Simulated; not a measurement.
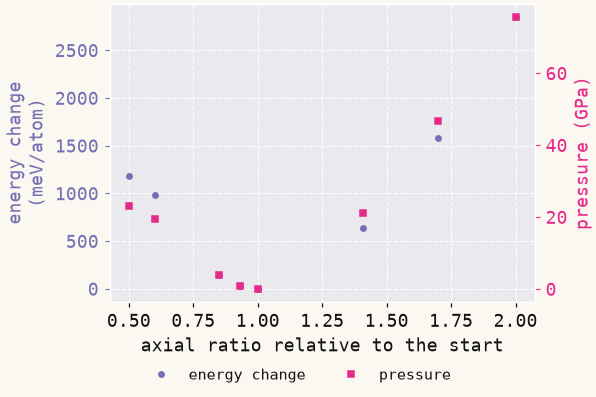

The figure shows the energy change and pressure against relative axial ratio for TiAl₃, space group Pm-3m (No. 221).

Structure:
```
CELL_PARAMETERS angstrom
3.94834 0.00000 0.00000
0.00000 3.94834 0.00000
0.00000 0.00000 3.94834
ATOMIC_POSITIONS crystal
Ti 0.00000 0.00000 0.00000
Al 0.50000 0.50000 0.00000
Al 0.50000 0.00000 0.50000
Al 0.00000 0.50000 0.50000
```

Computed with an electronic-structure code: deformation of a crystal at fixed volume, lengths along the axis scaled against those across it, fractional coordinates fixed, by plane-wave density functional theory with PAW datasets, free energies less that of the undisturbed cell, pressure positive in compression; scalar-relativistic. Level: PBEsol, no spin polarisation.

- wave cutoff: 420 eV
- k mesh: 14×14×14
- occupations: Gaussian
- smearing width: 0.15 eV
- k shift: (0, 0, 0) (mesh steps)
- start: relaxed
- path: trigonal
- axis direction: (0.5774, 0.5774, 0.5774) (Cartesian unit vector)

The points at relative axial ratio 0.71, 1.08 and 1.20 are left out of the plot. What values does the calculation give there?

```tsv
axial ratio relative to the start	energy change (meV/atom)	pressure (GPa)
0.71	575	12.5
1.08	31	1.1
1.20	178	6.1
```

Cost: 10 of the runs behind this (PBEsol single point; inputs of 4 atoms) took 2.4 to 9.2 s of wall time each (median 7 s), on one thread of Intel Xeon 6975P-C (Granite Rapids). Launch command: `dft run input.yaml --threads 1 --pin off --max-ram 2560MiB --backend cpu --events-out ev --progress --plain --runs-dir out`. The hosts were shared, so the times are rough. The program was a development build.
